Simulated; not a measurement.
System: BaAlGeH.

Input

```
crystal:
  lattice:
    - [4.3448392139, 0.0217241961, 0.0217241961]
    - [-2.1536059013, 3.7518790366, 0.0079516076]
    - [0.0260803, 0.0260803, 5.21606]
  atoms:
    - { symbol: Ba, position: [0.0, 0.0, 0.0] }
    - { symbol: Al, position: [0.6666666667, 0.3333333333, 0.5395] }
    - { symbol: Ge, position: [0.3333333333, 0.6666666667, 0.4551] }
    - { symbol: H, position: [0.6666666667, 0.3333333333, 0.8703] }
kpoints:
  mp_grid: { grid: [8, 8, 6] }
scf:
  occupations: { method: fermi_dirac, width: 0.02 }
hamiltonian:
  xc: pbesol
  pseudopotentials: { kind: paw }
output:
  forces: true
  stress: true
  eigenvalues: true
  efg: { contact_densities: true }
  write_density: true
  write_potential: true
  elf: true
  volumetric_format: npy
```

Launched as:

```sh
dft run input.yaml --threads 1 --pin off --max-ram 4096MiB --backend cpu --events-out ev --progress --plain --runs-dir out
```

Below, planes, directions and counts refer to the conventional cell (a = 4.33 Å, b = 4.34 Å, c = 5.22 Å, α = 90.57°, β = 90.21°, γ = 119.57°).

Space group P1; changed on purpose from its base cell (equal xy, yz and zx shear strains of +1 %, PAW files).

The calculation used DFT, PBEsol, PAW with the program's default frozen-core files, scalar-relativistic.

**What will maps of the valence pseudo-density and electron localisation function show?**

Al–H (1.73 Å): the density is about 0.35 e/Å³ at the midpoint; the ELF climbs to about 1 towards the hydrogen.
Al–Ge (2.54 Å): ρ is about 0.38 e/Å³ halfway; the ELF peaks at about 0.90 between the atoms.
Ba–H (2.59 Å): ρ at the midpoint is about 0.27 e/Å³; the ELF climbs to about 1 towards the hydrogen: a hydride-like H with a filled shell, bound largely ionically.
Ba–Ge (3.45 Å): the density is about 0.11 e/Å³ at the midpoint; the ELF peaks at about 0.60 in the valence shell of Ge, 1.3 Å from its nucleus, and drops to about 0.10 between the two atoms (no shared electron pair shows on this line).

**Metal or insulator at this level of theory?**

It is gapped, with a Kohn–Sham gap of 0.76 eV on the k-point mesh, an upper bound to the gap of this method.

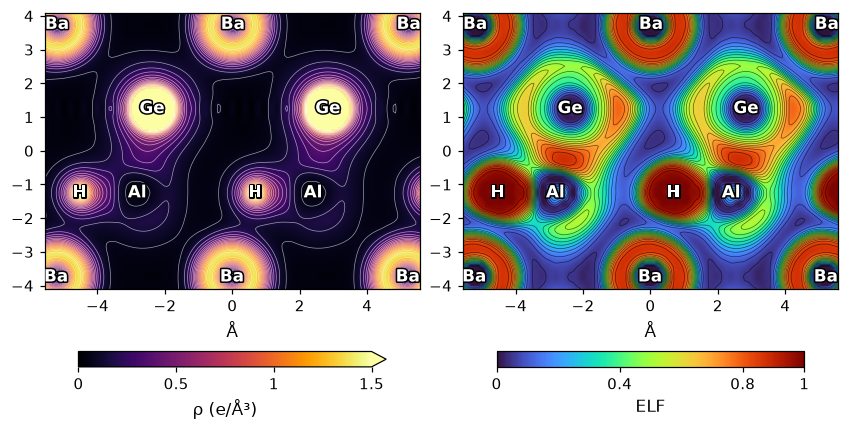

Computed valence pseudo-density and electron localisation function on the (110) plane of the conventional cell, in this order. 

Core electrons are frozen (PAW), and the valence fields are smoothed inside the atomic spheres.

Cost: the run behind this (4 atoms in its input) took 20 s (wall time) on one thread of Intel Xeon 6975P-C (Granite Rapids), with a peak memory of 0.66 GiB. The host was shared with other jobs. The program was a development build.
